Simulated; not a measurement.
The input:

```
crystal:
  lattice:
    - [1.9846912203, -7.4909237886, 0.0]
    - [1.9846912203, 7.4909237886, 0.0]
    - [0.0, 0.0, 5.6688932121]
  atoms:
    - { symbol: La, position: [0.8245263226, 0.1754736774, 0.8297735888] }
    - { symbol: La, position: [0.1754736774, 0.8245263226, 0.3297735888] }
    - { symbol: Ta, position: [0.5845755208, 0.4154244792, 0.7811135752] }
    - { symbol: Ta, position: [0.4154244792, 0.5845755208, 0.2811135752] }
    - { symbol: O, position: [0.6983404506, 0.3016595494, 0.5716547241] }
    - { symbol: O, position: [0.3016595494, 0.6983404506, 0.0716547241] }
    - { symbol: O, position: [0.66346101, 0.33653899, 0.0479373374] }
    - { symbol: O, position: [0.33653899, 0.66346101, 0.5479373374] }
    - { symbol: O, position: [0.0884980435, 0.9115019565, 0.7455413391] }
    - { symbol: O, position: [0.9115019565, 0.0884980435, 0.2455413391] }
    - { symbol: O, position: [0.528336053, 0.471663947, 0.4419794353] }
    - { symbol: O, position: [0.471663947, 0.528336053, 0.9419794353] }
basis:
  ecutwfc: 420
  ecutrho_ratio: 4
kpoints:
  mp_grid: { grid: [6, 6, 4] }
  band_path:
    path:
      - [[0.0, 0.0, 0.0], [-0.5, 0.5, 0.0], [-0.26754911, 0.73245089, 0.0]]
      - [[0.26754911, 0.26754911, 0.0], [0.0, 0.0, 0.0], [0.0, 0.0, 0.5], [0.26754911, 0.26754911, 0.5]]
      - [[-0.26754911, 0.73245089, 0.5], [-0.5, 0.5, 0.5], [-0.5, 0.5, 0.0]]
      - [[0.0, 0.0, 0.0], [0.0, 0.5, 0.0], [0.0, 0.5, 0.5], [0.0, 0.0, 0.5], [-0.5, 0.5, 0.5]]
    npoints: 10
hamiltonian:
  xc: pbe
scf:
  occupations: { method: gaussian, width: 0.05 }
  n_extra_bands: 37
output:
  forces: true
  stress: true
  eigenvalues: true
  populations: true
  hubbard: { sites: [{ species: La, l: f }] }
  dos: { projected: true, de: 0.02, nscf_kmesh: { grid: [9, 9, 6] } }
  bader: false
  write_density: true
  write_potential: true
  elf: true
  volumetric_format: npy
```

Command:
```bash
dft run input.yaml --threads 4 --pin off --max-ram 8192MiB --backend cpu --events-out ev --progress --plain --runs-dir out
```

Predict the main features of the band structure and density of states. The path is Γ–Y–C0|Σ0–Γ–Z–A0|E0–T–Y|Γ–S–R–Z–T.

The bands leave a gap. The gap along this path is 3.46 eV and indirect, from the valence-band top between Σ0 and Γ to the conduction-band bottom at Γ; the smallest direct gap is 3.63 eV, at Γ. The top valence band spans 0.5 eV and the lowest conduction band 1.2 eV. The direct gaps are 4.00 eV at Y, 3.93 eV at Z and 4.46 eV at S. By projected weight, the top eV of the valence band is O 2p almost alone; the bottom eV of the conduction band is Ta 5d (60 %) and La 4f (20 %). The gap is of charge-transfer type, from anion p to metal d states.

Spin-orbit coupling is left out, which matters for Ta.

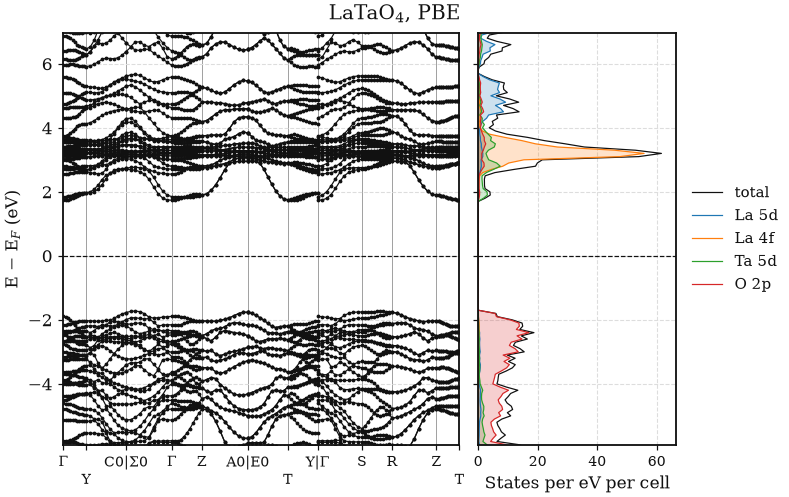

Band structure and density of states. Energies are counted from the Fermi level. The partial curves are projected on Löwdin-orthogonalised atomic shells.

The PBE single point behind this (12 atoms in its input) needed 83 s on 4 threads of Arm Neoverse V2, with a peak memory of 1.4 GiB. The host was shared, so the time is rough. The program was a development build.
